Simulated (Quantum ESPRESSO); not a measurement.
## Electronic-structure run, with input and output: Ru (part 1 of 2)

- system: Ru (2 atoms in the cell)
- method: Kohn-Sham DFT of a periodic cell, PBE, PseudoDojo 0.4.1 SR PBE standard, no spin polarisation (Quantum ESPRESSO 7.5)

The structure derives from an entry of the Crystallography Open Database.

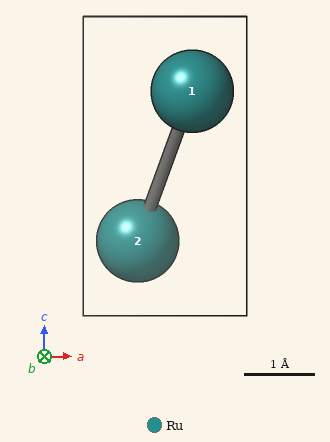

**Figure 1.** The structure (ball-and-stick view of the cell of the calculation, along the b axis; atoms are numbered from 1 in the order of the input).

**The input**
```
&CONTROL
  calculation = 'scf'
  prefix = 'pwscf'
  outdir = './tmp'
  pseudo_dir = './pseudo'
  tprnfor = .true.
  tstress = .true.
  disk_io = 'low'
/
&SYSTEM
  ibrav = 0
  celldm(1) = 8
  nat = 2
  ntyp = 1
  ecutwfc = 84
  nbnd = 24
  occupations = 'smearing'
  smearing = 'fd'
  degauss = 0.00367493
/
&ELECTRONS
  conv_thr = 4d-10
  electron_maxstep = 120
  mixing_beta = 0.5
/
ATOMIC_SPECIES
Ru   101.0700 Ru.upf
CELL_PARAMETERS alat
  0.6391526185016   0.0000000000000   0.0000000000000
 -0.3195763092508   0.5535224045272   0.0000000000000
  0.0000000000000   0.0000000000000   1.0114522866294
ATOMIC_POSITIONS crystal
Ru     0.6666666667    0.3333333333    0.7500000000
Ru     0.3333333333    0.6666666667    0.2500000000
K_POINTS automatic
11 11 6 0 0 0
```

**File bands.in**
```
&CONTROL
  calculation = 'bands'
  prefix = 'pwscf'
  outdir = './tmp'
  pseudo_dir = './pseudo'
  disk_io = 'low'
  verbosity = 'high'
/
&SYSTEM
  ibrav = 0
  celldm(1) = 8
  nat = 2
  ntyp = 1
  ecutwfc = 84
  nbnd = 24
  occupations = 'smearing'
  smearing = 'fd'
  degauss = 0.00367493
/
&ELECTRONS
  conv_thr = 1d-08
  electron_maxstep = 120
  mixing_beta = 0.5
  diago_full_acc = .true.
  startingwfc = 'random'
/
ATOMIC_SPECIES
Ru   101.0700 Ru.upf
CELL_PARAMETERS alat
  0.6391526185016   0.0000000000000   0.0000000000000
 -0.3195763092508   0.5535224045272   0.0000000000000
  0.0000000000000   0.0000000000000   1.0114522866294
ATOMIC_POSITIONS crystal
Ru     0.6666666667    0.3333333333    0.7500000000
Ru     0.3333333333    0.6666666667    0.2500000000
K_POINTS crystal
60
 0.0000000000  0.0000000000  0.0000000000 1
 0.0714285714  0.0000000000  0.0000000000 1
 0.1428571429  0.0000000000  0.0000000000 1
 0.2142857143  0.0000000000  0.0000000000 1
 0.2857142857  0.0000000000  0.0000000000 1
 0.3571428571  0.0000000000  0.0000000000 1
 0.4285714286  0.0000000000  0.0000000000 1
 0.5000000000  0.0000000000  0.0000000000 1
 0.4583333333  0.0833333333  0.0000000000 1
 0.4166666667  0.1666666667  0.0000000000 1
 0.3750000000  0.2500000000  0.0000000000 1
 0.3333333333  0.3333333333  0.0000000000 1
 0.2962962963  0.2962962963  0.0000000000 1
 0.2592592593  0.2592592593  0.0000000000 1
 0.2222222222  0.2222222222  0.0000000000 1
 0.1851851852  0.1851851852  0.0000000000 1
 0.1481481481  0.1481481481  0.0000000000 1
 0.1111111111  0.1111111111  0.0000000000 1
 0.0740740741  0.0740740741  0.0000000000 1
 0.0370370370  0.0370370370  0.0000000000 1
 0.0000000000  0.0000000000  0.0000000000 1
 0.0000000000  0.0000000000  0.1250000000 1
 0.0000000000  0.0000000000  0.2500000000 1
 0.0000000000  0.0000000000  0.3750000000 1
 0.0000000000  0.0000000000  0.5000000000 1
 0.0625000000  0.0000000000  0.5000000000 1
 0.1250000000  0.0000000000  0.5000000000 1
 0.1875000000  0.0000000000  0.5000000000 1
 0.2500000000  0.0000000000  0.5000000000 1
 0.3125000000  0.0000000000  0.5000000000 1
 0.3750000000  0.0000000000  0.5000000000 1
 0.4375000000  0.0000000000  0.5000000000 1
 0.5000000000  0.0000000000  0.5000000000 1
 0.4666666667  0.0666666667  0.5000000000 1
 0.4333333333  0.1333333333  0.5000000000 1
 0.4000000000  0.2000000000  0.5000000000 1
 0.3666666667  0.2666666667  0.5000000000 1
 0.3333333333  0.3333333333  0.5000000000 1
 0.3030303030  0.3030303030  0.5000000000 1
 0.2727272727  0.2727272727  0.5000000000 1
 0.2424242424  0.2424242424  0.5000000000 1
 0.2121212121  0.2121212121  0.5000000000 1
 0.1818181818  0.1818181818  0.5000000000 1
 0.1515151515  0.1515151515  0.5000000000 1
 0.1212121212  0.1212121212  0.5000000000 1
 0.0909090909  0.0909090909  0.5000000000 1
 0.0606060606  0.0606060606  0.5000000000 1
 0.0303030303  0.0303030303  0.5000000000 1
 0.0000000000  0.0000000000  0.5000000000 1
 0.5000000000  0.0000000000  0.5000000000 1
 0.5000000000  0.0000000000  0.4000000000 1
 0.5000000000  0.0000000000  0.3000000000 1
 0.5000000000  0.0000000000  0.2000000000 1
 0.5000000000  0.0000000000  0.1000000000 1
 0.5000000000  0.0000000000  0.0000000000 1
 0.3333333333  0.3333333333  0.0000000000 1
 0.3333333333  0.3333333333  0.1250000000 1
 0.3333333333  0.3333333333  0.2500000000 1
 0.3333333333  0.3333333333  0.3750000000 1
 0.3333333333  0.3333333333  0.5000000000 1
```

Command:
```bash
OMP_NUM_THREADS=1 pw.x -in pw.in > pw.out
OMP_NUM_THREADS=1 pw.x -in bands.in > bands.out
```

**The program's output**
```
This program is part of the open-source Quantum ESPRESSO suite
     for quantum simulation of materials; please cite
         "P. Giannozzi et al., J. Phys.:Condens. Matter 21 395502 (2009);
         "P. Giannozzi et al., J. Phys.:Condens. Matter 29 465901 (2017);
         "P. Giannozzi et al., J. Chem. Phys. 152 154105 (2020);
          URL
     in publications or presentations arising from this work. More details at

     Message from routine setup:
     using ibrav=0 with symmetry is DISCOURAGED, use correct ibrav instead

     G-vector sticks info
     --------------------
     sticks:   dense  smooth     PW     G-vecs:    dense   smooth      PW
     Sum         595     595    187                18953    18953    3091

     Using Slab Decomposition

     bravais-lattice index     =            0
     lattice parameter (alat)  =       8.0000  a.u.
     unit-cell volume          =     183.2125 (a.u.)^3
     number of atoms/cell      =            2
     number of atomic types    =            1
     number of electrons       =        32.00
     number of Kohn-Sham states=           24
     kinetic-energy cutoff     =      84.0000  Ry
     charge density cutoff     =     336.0000  Ry
     scf convergence threshold =      4.0E-10
     mixing beta               =       0.5000
     number of iterations used =            8  plain     mixing
     Exchange-correlation= PBE
                           (   1   4   3   4   0   0   0)

     celldm(1)=   8.000000  celldm(2)=   0.000000  celldm(3)=   0.000000
     celldm(4)=   0.000000  celldm(5)=   0.000000  celldm(6)=   0.000000

     crystal axes: (cart. coord. in units of alat)
               a(1) = (   0.639153   0.000000   0.000000 )
               a(2) = (  -0.319576   0.553522   0.000000 )
               a(3) = (   0.000000   0.000000   1.011452 )

     reciprocal axes: (cart. coord. in units 2 pi/alat)
               b(1) = (  1.564572  0.903306 -0.000000 )
               b(2) = (  0.000000  1.806612  0.000000 )
               b(3) = (  0.000000 -0.000000  0.988677 )

     PseudoPot. # 1 for Ru read from file:
     Ru.upf
     Pseudo is Norm-conserving + core correction, Zval = 16.0
     Generated using ONCVPSP code by D. R. Hamann
     Using radial grid of 1584 points,  6 beta functions with:
                l(1) =   0
                l(2) =   0
                l(3) =   1
                l(4) =   1
                l(5) =   2
                l(6) =   2

     atomic species   valence    mass     pseudopotential
     Ru               16.00   101.07000     Ru( 1.00)

     24 Sym. Ops., with inversion, found (12 have fractional translation)

   Cartesian axes

     site n.     atom                  positions (alat units)
         1        Ru     tau(   1) = (   0.3195763   0.1845075   0.7585892  )
         2        Ru     tau(   2) = (  -0.0000000   0.3690149   0.2528631  )

     number of k points=    64  Fermi-Dirac smearing, width (Ry)=  0.0037
                       cart. coord. in units 2pi/alat
        k(    1) = (   0.0000000   0.0000000   0.0000000), wk =   0.0027548
        k(    2) = (   0.0000000   0.0000000   0.1647796), wk =   0.0055096
        k(    3) = (   0.0000000   0.0000000   0.3295591), wk =   0.0055096
        k(    4) = (   0.0000000   0.0000000  -0.4943387), wk =   0.0027548
        k(    5) = (   0.0000000   0.1642374   0.0000000), wk =   0.0165289
        k(    6) = (   0.0000000   0.1642374   0.1647796), wk =   0.0330579
        k(    7) = (   0.0000000   0.1642374   0.3295591), wk =   0.0330579
        k(    8) = (   0.0000000   0.1642374  -0.4943387), wk =   0.0165289
        k(    9) = (   0.0000000   0.3284748   0.0000000), wk =   0.0165289
        k(   10) = (   0.0000000   0.3284748   0.1647796), wk =   0.0330579
        k(   11) = (   0.0000000   0.3284748   0.3295591), wk =   0.0330579
        k(   12) = (   0.0000000   0.3284748  -0.4943387), wk =   0.0165289
        k(   13) = (   0.0000000   0.4927123   0.0000000), wk =   0.0165289
        k(   14) = (   0.0000000   0.4927123   0.1647796), wk =   0.0330579
        k(   15) = (   0.0000000   0.4927123   0.3295591), wk =   0.0330579
        k(   16) = (   0.0000000   0.4927123  -0.4943387), wk =   0.0165289
        k(   17) = (   0.0000000   0.6569497   0.0000000), wk =   0.0165289
        k(   18) = (   0.0000000   0.6569497   0.1647796), wk =   0.0330579
        k(   19) = (   0.0000000   0.6569497   0.3295591), wk =   0.0330579
        k(   20) = (   0.0000000   0.6569497  -0.4943387), wk =   0.0165289
        k(   21) = (   0.0000000   0.8211871   0.0000000), wk =   0.0165289
        k(   22) = (   0.0000000   0.8211871   0.1647796), wk =   0.0330579
        k(   23) = (   0.0000000   0.8211871   0.3295591), wk =   0.0330579
        k(   24) = (   0.0000000   0.8211871  -0.4943387), wk =   0.0165289
        k(   25) = (   0.1422338   0.2463561   0.0000000), wk =   0.0165289
        k(   26) = (   0.1422338   0.2463561   0.1647796), wk =   0.0330579
        k(   27) = (   0.1422338   0.2463561   0.3295591), wk =   0.0330579
        k(   28) = (   0.1422338   0.2463561  -0.4943387), wk =   0.0165289
        k(   29) = (   0.1422338   0.4105935   0.0000000), wk =   0.0330579
        k(   30) = (   0.1422338   0.4105935   0.1647796), wk =   0.0661157
        k(   31) = (   0.1422338   0.4105935   0.3295591), wk =   0.0661157
        k(   32) = (   0.1422338   0.4105935  -0.4943387), wk =   0.0330579
        k(   33) = (   0.1422338   0.5748310   0.0000000), wk =   0.0330579
        k(   34) = (   0.1422338   0.5748310   0.1647796), wk =   0.0661157
        k(   35) = (   0.1422338   0.5748310   0.3295591), wk =   0.0661157
        k(   36) = (   0.1422338   0.5748310  -0.4943387), wk =   0.0330579
        k(   37) = (   0.1422338   0.7390684   0.0000000), wk =   0.0330579
        k(   38) = (   0.1422338   0.7390684   0.1647796), wk =   0.0661157
        k(   39) = (   0.1422338   0.7390684   0.3295591), wk =   0.0661157
        k(   40) = (   0.1422338   0.7390684  -0.4943387), wk =   0.0330579
        k(   41) = (   0.1422338   0.9033058   0.0000000), wk =   0.0165289
        k(   42) = (   0.1422338   0.9033058   0.1647796), wk =   0.0330579
        k(   43) = (   0.1422338   0.9033058   0.3295591), wk =   0.0330579
        k(   44) = (   0.1422338   0.9033058  -0.4943387), wk =   0.0165289
        k(   45) = (   0.2844676   0.4927123   0.0000000), wk =   0.0165289
        k(   46) = (   0.2844676   0.4927123   0.1647796), wk =   0.0330579
        k(   47) = (   0.2844676   0.4927123   0.3295591), wk =   0.0330579
        k(   48) = (   0.2844676   0.4927123  -0.4943387), wk =   0.0165289
        k(   49) = (   0.2844676   0.6569497   0.0000000), wk =   0.0330579
        k(   50) = (   0.2844676   0.6569497   0.1647796), wk =   0.0661157
        k(   51) = (   0.2844676   0.6569497   0.3295591), wk =   0.0661157
        k(   52) = (   0.2844676   0.6569497  -0.4943387), wk =   0.0330579
        k(   53) = (   0.2844676   0.8211871   0.0000000), wk =   0.0330579
        k(   54) = (   0.2844676   0.8211871   0.1647796), wk =   0.0661157
        k(   55) = (   0.2844676   0.8211871   0.3295591), wk =   0.0661157
        k(   56) = (   0.2844676   0.8211871  -0.4943387), wk =   0.0330579
        k(   57) = (   0.4267013   0.7390684   0.0000000), wk =   0.0165289
        k(   58) = (   0.4267013   0.7390684   0.1647796), wk =   0.0330579
        k(   59) = (   0.4267013   0.7390684   0.3295591), wk =   0.0330579
        k(   60) = (   0.4267013   0.7390684  -0.4943387), wk =   0.0165289
        k(   61) = (   0.4267013   0.9033058   0.0000000), wk =   0.0165289
        k(   62) = (   0.4267013   0.9033058   0.1647796), wk =   0.0330579
        k(   63) = (   0.4267013   0.9033058   0.3295591), wk =   0.0330579
        k(   64) = (   0.4267013   0.9033058  -0.4943387), wk =   0.0165289

     Dense  grid:    18953 G-vectors     FFT dimensions: (  30,  30,  48)

     Initial potential from superposition of free atoms

     starting charge      31.9985, renormalised to      32.0000
     Starting wfcs are   20 randomized atomic wfcs +    4 random wfcs

     Self-consistent Calculation

     iteration #  1     ecut=    84.00 Ry     beta= 0.50
     Davidson diagonalization with overlap
     ethr =  1.00E-02,  avg # of iterations =  4.0

     Threshold (ethr) on eigenvalues was too large:
     Diagonalizing with lowered threshold

     Davidson diagonalization with overlap
     ethr =  8.30E-04,  avg # of iterations =  1.1

     total energy              =    -404.26428447 Ry
     estimated scf accuracy    <       0.27063535 Ry

     iteration #  2     ecut=    84.00 Ry     beta= 0.50
     Davidson diagonalization with overlap
     ethr =  8.46E-04,  avg # of iterations =  2.1

     total energy              =    -404.32295513 Ry
     estimated scf accuracy    <       0.00696715 Ry

     iteration #  3     ecut=    84.00 Ry     beta= 0.50
     Davidson diagonalization with overlap
     ethr =  2.18E-05,  avg # of iterations =  4.0

     total energy              =    -404.32363816 Ry
     estimated scf accuracy    <       0.00112442 Ry

     iteration #  4     ecut=    84.00 Ry     beta= 0.50
     Davidson diagonalization with overlap
     ethr =  3.51E-06,  avg # of iterations =  2.5

     total energy              =    -404.32370463 Ry
     estimated scf accuracy    <       0.00002977 Ry

     iteration #  5     ecut=    84.00 Ry     beta= 0.50
     Davidson diagonalization with overlap
     ethr =  9.30E-08,  avg # of iterations =  2.0

     total energy              =    -404.32370999 Ry
     estimated scf accuracy    <       0.00000122 Ry

     iteration #  6     ecut=    84.00 Ry     beta= 0.50
     Davidson diagonalization with overlap
     ethr =  3.80E-09,  avg # of iterations =  2.0

     total energy              =    -404.32371024 Ry
     estimated scf accuracy    <       0.00000010 Ry

     iteration #  7     ecut=    84.00 Ry     beta= 0.50
     Davidson diagonalization with overlap
     ethr =  3.23E-10,  avg # of iterations =  1.1

     total energy              =    -404.32371025 Ry
     estimated scf accuracy    <       0.00000001 Ry

     iteration #  8     ecut=    84.00 Ry     beta= 0.50
     Davidson diagonalization with overlap
     ethr =  3.62E-11,  avg # of iterations =  2.0

     End of self-consistent calculation

          k = 0.0000 0.0000 0.0000 (  2369 PWs)   bands (ev):

   -49.4460 -49.2414 -19.9356 -19.0006 -19.0006 -18.8302 -18.8302 -18.7891
    15.7124  17.4979  21.1081  21.1081  21.2827  21.7904  21.7904  22.3165
    22.3165  24.8931  24.8931  24.9893  34.0196  38.7859  41.3789  41.9901

          k = 0.0000 0.0000 0.1648 (  2381 PWs)   bands (ev):

   -49.4325 -49.2553 -19.8621 -18.9893 -18.9893 -18.8695 -18.8417 -18.8417
    16.0194  17.5972  20.9563  20.9563  21.1346  21.6161  21.6161  22.7098
    22.7098  24.0329  24.8987  24.8987  35.2967  38.3000  41.1838  42.4300

          k = 0.0000 0.0000 0.3296 (  2406 PWs)   bands (ev):

   -49.3954 -49.2932 -19.6591 -19.0864 -18.9583 -18.9583 -18.8731 -18.8731
    16.8257  17.7882  20.8344  20.8344  20.8458  21.2506  21.2506  22.2434
    23.4879  23.4879  24.7474  24.7474  37.9041  37.9904  40.0245  43.4155

          k = 0.0000 0.0000-0.4943 (  2388 PWs)   bands (ev):

   -49.3445 -49.3445 -19.3762 -19.3762 -18.9158 -18.9158 -18.9158 -18.9158
    17.6384  17.6384  20.9415  20.9415  20.9415  20.9415  20.9893  20.9893
    24.2517  24.2517  24.2517  24.2517  38.3238  38.3238  41.6944  41.6944

          k = 0.0000 0.1642 0.0000 (  2379 PWs)   bands (ev):

   -49.4340 -49.2367 -19.9075 -19.0600 -19.0206 -18.8917 -18.8384 -18.8022
    16.0149  17.7261  20.6479  21.3564  21.6164  21.7284  21.9854  22.0187
    22.1341  23.2665  25.0043  27.0611  33.9730  39.2760  41.7161  42.3765

          k = 0.0000 0.1642 0.1648 (  2385 PWs)   bands (ev):

   -49.4210 -49.2502 -19.8391 -19.0462 -19.0085 -18.9412 -18.8507 -18.8410
    16.3097  17.8371  20.6411  21.1552  21.2238  21.3547  21.8276  22.5431
    22.6020  23.0780  24.9819  26.3420  35.2945  38.8045  41.5255  42.6387

          k = 0.0000 0.1642 0.3296 (  2400 PWs)   bands (ev):

   -49.3853 -49.2866 -19.6507 -19.1252 -19.0069 -18.9754 -18.8970 -18.8843
    17.0917  18.0619  20.6024  20.7529  20.8172  21.0215  21.4577  22.0889
    23.4170  23.5528  24.7690  25.3260  37.8865  38.4746  40.4223  43.3028

          k = 0.0000 0.1642-0.4943 (  2402 PWs)   bands (ev):

   -49.3361 -49.3361 -19.3893 -19.3893 -18.9537 -18.9537 -18.9300 -18.9300
    17.9170  17.9170  20.3499  20.3499  21.1384  21.1384  21.2168  21.2168
    24.2167  24.2167  24.4564  24.4564  38.6817  38.6817  41.8029  41.8029

          k = 0.0000 0.3285 0.0000 (  2383 PWs)   bands (ev):

   -49.4012 -49.2250 -19.8276 -19.2195 -19.0724 -19.0533 -18.8620 -18.8416
    16.8236  18.2176  20.1355  20.8409  21.3661  21.7167  22.0673  22.3486
    22.4921  22.6677  25.2306  29.3572  33.8278  39.6187  41.8840  42.7979

          k = 0.0000 0.3285 0.1648 (  2390 PWs)   bands (ev):

   -49.3895 -49.2369 -19.7774 -19.1970 -19.1043 -19.0585 -18.8763 -18.8670
    17.0580  18.3594  20.1876  20.5515  21.0904  21.5104  22.1402  22.3627
    22.6611  22.9811  25.1464  28.1873  35.3156  39.5102  41.4259  41.8434

          k = 0.0000 0.3285 0.3296 (  2398 PWs)   bands (ev):

   -49.3576 -49.2695 -19.6391 -19.2564 -19.1212 -19.0203 -18.9363 -18.9151
    17.6889  18.6899  19.8628  20.3284  20.6510  21.4585  21.7971  22.0373
    23.3655  23.8046  24.8084  26.4371  37.8312  39.4021  40.9436  41.7699

          k = 0.0000 0.3285-0.4943 (  2406 PWs)   bands (ev):

   -49.3137 -49.3137 -19.4483 -19.4483 -19.0301 -19.0301 -18.9679 -18.9679
    18.4767  18.4767  19.8004  19.8004  21.1314  21.1314  21.6606  21.6606
    24.1696  24.1696  24.9717  24.9717  39.3303  39.3303  41.4248  41.4248

          k = 0.0000 0.4927 0.0000 (  2389 PWs)   bands (ev):

   -49.3556 -49.2119 -19.7095 -19.4284 -19.2575 -19.1372 -18.9066 -18.8953
    17.7315  18.3317  19.6119  20.2196  21.2648  21.3593  22.0886  23.1231
    23.3768  23.6211  25.4318  31.6848  33.6403  37.1996  40.2647  40.4023

          k = 0.0000 0.4927 0.1648 (  2380 PWs)   bands (ev):
```

Run time: the PBE band structure behind this (2 atoms in its input) needed 51 s on one thread of Intel Xeon at 2.8 GHz (Skylake/Cascade Lake). The host was shared with other jobs, which can slow a run.
